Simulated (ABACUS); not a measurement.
**Zr: density, localisation and related maps**

The calculation's input:

```
INPUT_PARAMETERS
suffix              Zr
calculation         scf
basis_type          lcao
pseudo_dir          ./
orbital_dir         ./
symmetry            1
dft_functional      pbe
ecutwfc             100
pseudo_rcut         10
nspin               1
nbands              16
ks_solver           genelpa
smearing_method     fd
smearing_sigma      0.00367493
scf_thr             1e-07
scf_nmax            100
mixing_type         broyden
mixing_beta         0.7
cal_force           1
cal_stress          1
out_mul             1
out_chg             1
out_pot             2
out_elf             1
```

Launched as:

```sh
OMP_NUM_THREADS=1 mpirun -np 4 abacus > log
```

Below, planes, directions and counts refer to the conventional cell (a = 5.60 Å, b = 3.23 Å, c = 5.15 Å, α = 90.00°, β = 90.00°, γ = 90.00°).

Space group C2/m (the symbol depends on the tolerance); changed on purpose from its base cell (atoms moved at random by about 0.05 A).

The calculation used ABACUS, Kohn-Sham DFT of a periodic cell, PBE, PseudoDojo NC SR 0.4.1 PBE standard.

The density is the valence pseudo-density of a pseudopotential calculation; it isn't the true density close to the nuclei.

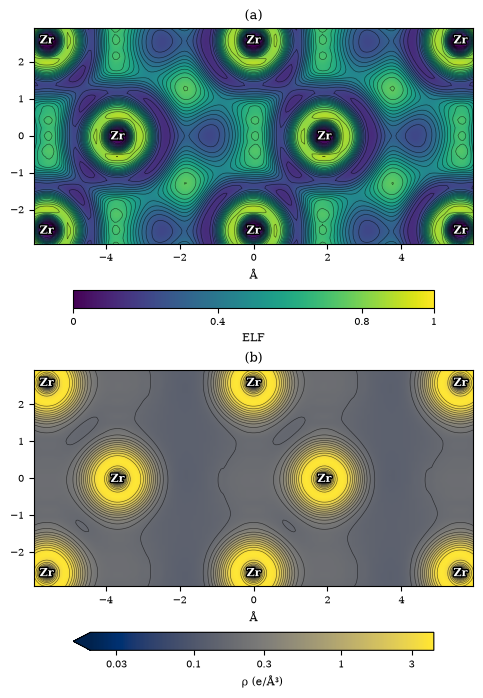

Figure 1. (a) ELF; (b) valence pseudo-density on the (010) plane of the conventional cell.

**Read the bonding off the picture.**

- Atoms in the plane: Zr.
- Zr–Zr (3.19 Å): ρ at the midpoint is about 0.17 e/Å³; the ELF is about 0.20 at the midpoint (no localised pair shows between them).
- Zr–Zr (3.23 Å): the density is about 0.16 e/Å³ at the midpoint; the ELF is about 0.20 at the midpoint (no localised pair shows between them).
- Between the atoms the lowest density in this plane is 0.13 e/Å³.
- The ELF has a maximum of about 0.75 in the space between the atoms, 2.2 Å from six Zr atoms, on no atom or two-centre bond.
- The features right at Zr lie inside the core regions, where the map follows smoothed inner orbitals and isn't to be read closely.

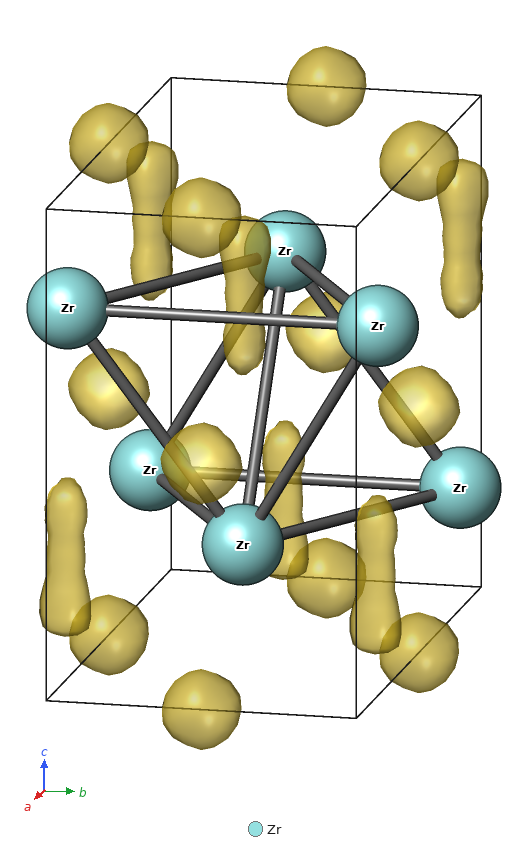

Figure 2. Isosurface of the electron localisation function at 0.65 (yellow), seen slightly off an axis. Core shells and regions of very low density are left out. Sticks mark near contacts.

**What do the ELF domains correspond to?**

The surface consists of eight pockets between the atoms, centred on no nucleus (multi-centre or interstitial), counted in one cell of 4 atoms. Regions shared between cells count once. There are no localised bonds or lone pairs at this value.


Zr–Zr (3.14 Å): the ELF is about 0.20 at the midpoint (no localised pair shows between them).

Time and hardware: the PBE single point behind this (2 atoms in its input) needed 9 s of wall time on 4 MPI ranks of Intel Xeon Platinum 8581C (Emerald Rapids). The host was shared, so the time is rough.
